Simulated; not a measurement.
```
Ba F
1.0
     3.10005   -3.10005    0.00000
     3.10005    3.10005    0.00000
     0.00000    0.00000    6.13810
Ba F
2 4
Direct
  0.00000 0.00000 0.00000
  0.50000 0.50000 0.50000
  0.00000 0.50000 0.25000
  0.50000 0.00000 0.75000
  0.50000 0.00000 0.25000
  0.00000 0.50000 0.75000
```

Space group I4/mmm; changed on purpose from its base cell (zz strain of -1 %, PAW files); computed pressure about −4 GPa in this cell.

Theory: DFT, LDA, PAW with the program's default frozen-core files, scalar-relativistic.

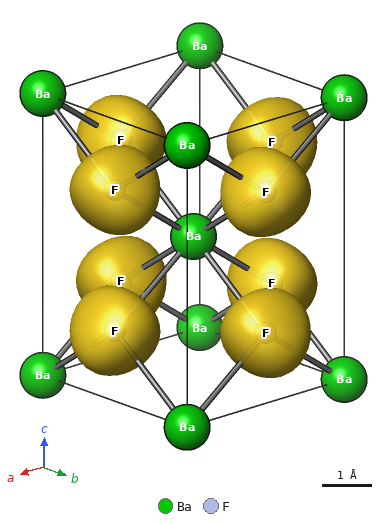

BaF2. Isosurface of the ELF at 0.6 (yellow), seen at an oblique angle. Only the valence region is drawn (cores and ρ < 0.01 e/Å³ removed). Sticks mark near contacts.

Core electrons are frozen (PAW), and the valence fields are smoothed inside the atomic spheres.

Question: Identify the bonds, lone pairs and shells in this picture.

Answer: At this value the surface marks out four regions wrapped around F (the valence shell of each), counted in one cell of 6 atoms. Any copies at cell faces, edges or corners count once.

Values along the shortest contacts:
Ba–F (2.68 Å): the ELF is about 0.15 at the midpoint; a largely ionic contact.

Run time: the run behind this (3 atoms in its input) took 6.2 s (wall time) on one thread of Arm Neoverse V1, with a peak memory of 0.4 GiB. Command: `dft run input.yaml --threads 1 --pin off --max-ram 4096MiB --backend cpu --events-out ev --progress --plain --runs-dir out`. The host was shared with other jobs. The program was a development build.
